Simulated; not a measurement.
Single-point calculation, with input and output: NbW17Se36 (part 3 of 3)

The same run, continued: NbW17Se36 (defect cell, 54 atoms in the cell); DFT PBE, scalar-relativistic, plane waves, PAW, spin-polarised; cutoff 420 eV, 3×3×1 k-mesh, Gaussian smearing of 0.05 eV, collinear spins. The structure derives from a Materials Project entry.

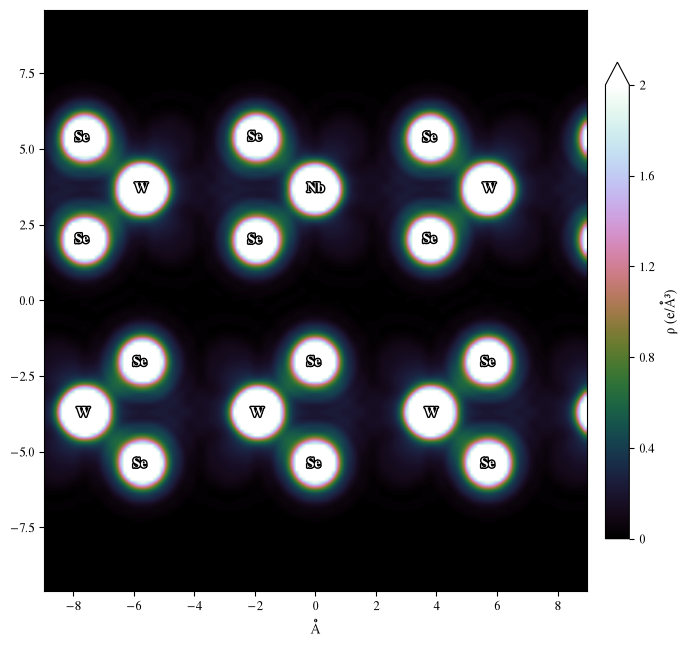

Figure 1. Valence electron density on the (110) plane of the calculation cell, a cut from vacuum to vacuum. Atoms in the plane: Nb, W and Se. W–Se (2.55 Å): ρ at the midpoint is about 0.57 e/Å³. Nb–Se (2.59 Å): ρ at the midpoint is about 0.5 e/Å³. The density dies away to nearly zero in the vacuum. The fields are those of the smooth PAW valence density.

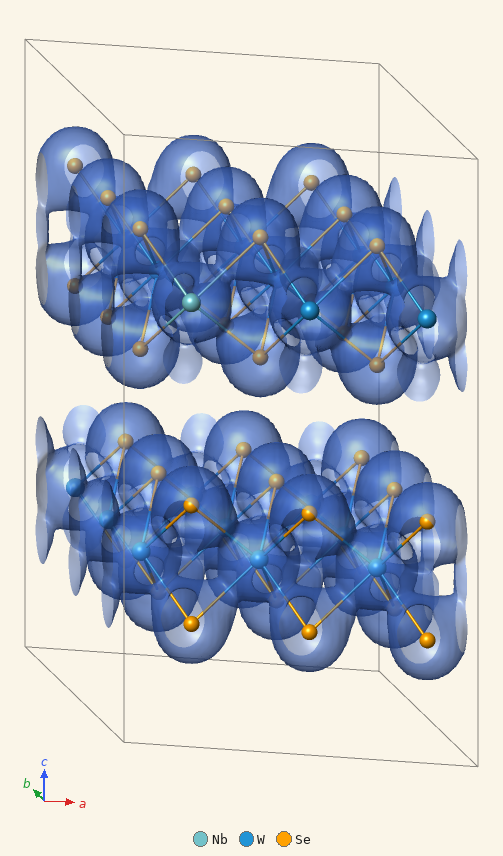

Figure 2. Isosurface of the valence charge density (pseudo) at 0.4 e/Å³ (blue), seen slightly off an axis. Sticks mark near contacts. At this value the density is joined into sheets; it holds about 85 % of the electrons treated as valence (semicore included). On the grid the lowest density along these lines, outside the cores, is 0.56 e/Å³ (W–Se, 2.54 Å) and 0.47 e/Å³ (Nb–Se, 2.59 Å).

**Results in brief**

- outcome: converged
- electrons treated: 827
- free energy: −378012.1273 eV
- Fermi energy: 4.215 eV
- gap on the k-point mesh: none (metallic)
- net moment of the cell: 0.00 μB
- integrated absolute moment: 0.00 μB
- largest force (length of the vector): 0.006 eV/Å
- wall time: 8.3 min (CPU time 64 min)
- peak memory: 12 GiB

**Notes**

Notes on the run: starting moments were lost or changed. Spin–orbit coupling is left out, which matters for W.
